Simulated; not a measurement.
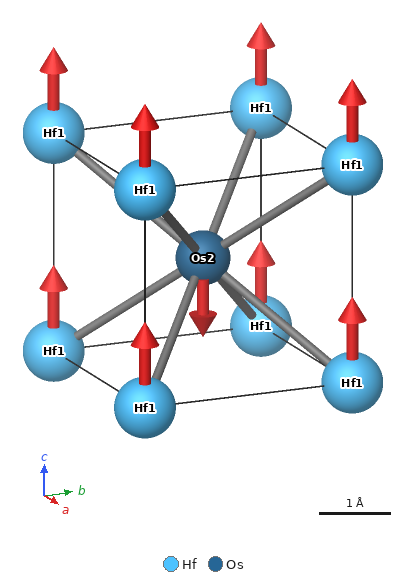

One vibrational mode of a crystal of HfOs at the zone centre. The red arrows give the relative displacements of the atoms. Style: ball-and-stick. Shown: the cell of the calculation, slightly off an axis.

Level of theory: DFT PBEsol, scalar-relativistic, plane waves, PAW.

The input:
```yaml
crystal:
  lattice:
    - [3.2239849534, 0.0, 0.0]
    - [0.0, 3.2239849534, 0.0]
    - [0.0, 0.0, 3.2239849534]
  atoms:
    - { symbol: Hf, position: [0.0, 0.0, 0.0] }
    - { symbol: Os, position: [0.5, 0.5, 0.5] }
basis:
  ecutwfc: 420
kpoints:
  mp_grid: { grid: [14, 14, 14] }
hamiltonian:
  xc: pbesol
scf:
  occupations: { method: fermi_dirac, width: 0.15 }
output:
  eigenvalues: true
phonons:
  method: dfpt
  eigenvectors: true
```

Launched with:
```bash
dft run input.yaml --threads 1 --pin off --max-ram 3072MiB --backend cpu --events-out ev --progress --plain --runs-dir out
```

The frequencies depend somewhat on the k-mesh and the smearing.

### Describe the mode and give its frequency.

This is the T₁u mode (triply degenerate; one member of the set is drawn) at 157 cm⁻¹, the only optical level, infrared-active by symmetry. The Hf sublattice moves against the Os sublattice, along c; the kinetic energy is shared as Hf 52 %, Os 48 %. In this calculation the crystal has no gap, so free carriers would screen its infrared response.

Time and hardware: a run of the PBEsol phonon calculation behind this took 78 s (wall time) on one thread of Arm Neoverse V1, with a peak memory of 1 GiB. The host was shared, so the time is rough. The program was a development build.
